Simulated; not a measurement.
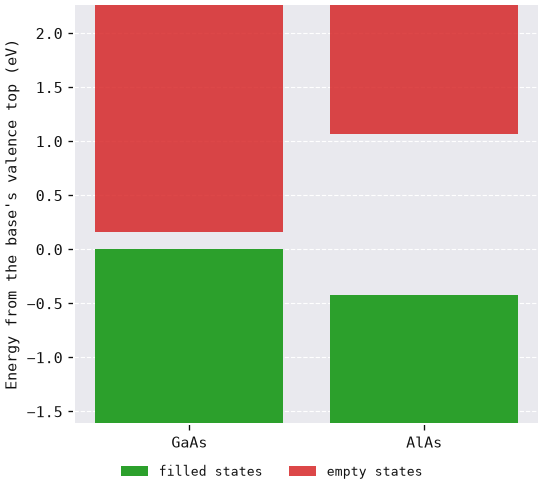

Band line-up at the interface of GaAs(111) with a film of AlAs(111) strained to its plane (in-plane strains 0.3 and 0.3 %); bulk band edges are aligned through the mean electrostatic potential of the relaxed stack. Level of theory: DFT PBE, scalar-relativistic, plane waves, PAW.

Question: What are the offsets and the type of line-up?

Answer: Going from GaAs to AlAs, the valence top moves by −0.42 eV and the conduction bottom by 0.91 eV. The line-up is type I (straddling): both edges of GaAs lie inside the gap of AlAs, so electrons and holes both collect in GaAs.

Question: What are the two gaps?

Answer: The gap of GaAs is 0.16 eV and that of the strained AlAs 1.49 eV.

Semilocal gaps are too small, which bears most on the conduction side.
